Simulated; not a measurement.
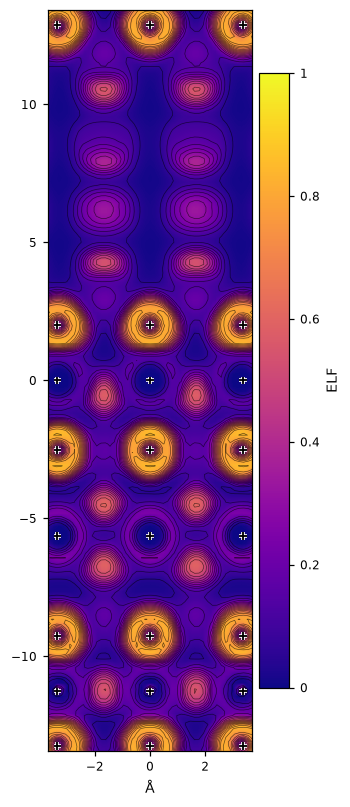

The ELF on a plane through atoms (crosses mark nuclei in the plane).

These are results of DFT PBEsol, scalar-relativistic, plane waves, PAW, not measurements.

Candidates:
A. Co, a = 6.41 Å, b = 6.41 Å, c = 6.41 Å, α = 90.00°, β = 90.00°, γ = 90.00°. Space group Fd-3m; a cell that goes back to a database of computed crystals (as listed there, or changed since), not necessarily the ambient phase; spin-polarised.
B. ZnInGaO$_{4}$, a = 3.36 Å, b = 3.36 Å, c = 26.14 Å, α = 90.00°, β = 90.00°, γ = 120.00°. Space group R3m; a cell that goes back to a database of computed crystals (as listed there, or changed since), not necessarily the ambient phase; computed pressure about −7 GPa in this cell.

Which system is this?

Answer. Candidate B: ZnInGaO$_{4}$ on the (100) plane of the conventional cell, which holds Zn, In, Ga and O. Zn–O (2.01 Å): the ELF peaks at about 0.85 in the valence shell of O, 0.6 Å from its nucleus, and is about 0.25 at the midpoint: no shared electron pair shows on this line. Ga–O (2.00 Å): the ELF peaks at about 0.85 in the valence shell of O, 0.6 Å from its nucleus, and is about 0.35 at the midpoint.

Cost: of two timed runs behind this (PBEsol single point; inputs of 6 to 7 atoms), the shorter took 49 s of wall time and the longer 2.1 min, on 1 to 2 threads of Arm Neoverse V1 or Arm Neoverse V2. The hosts were shared, and the program was a development build.
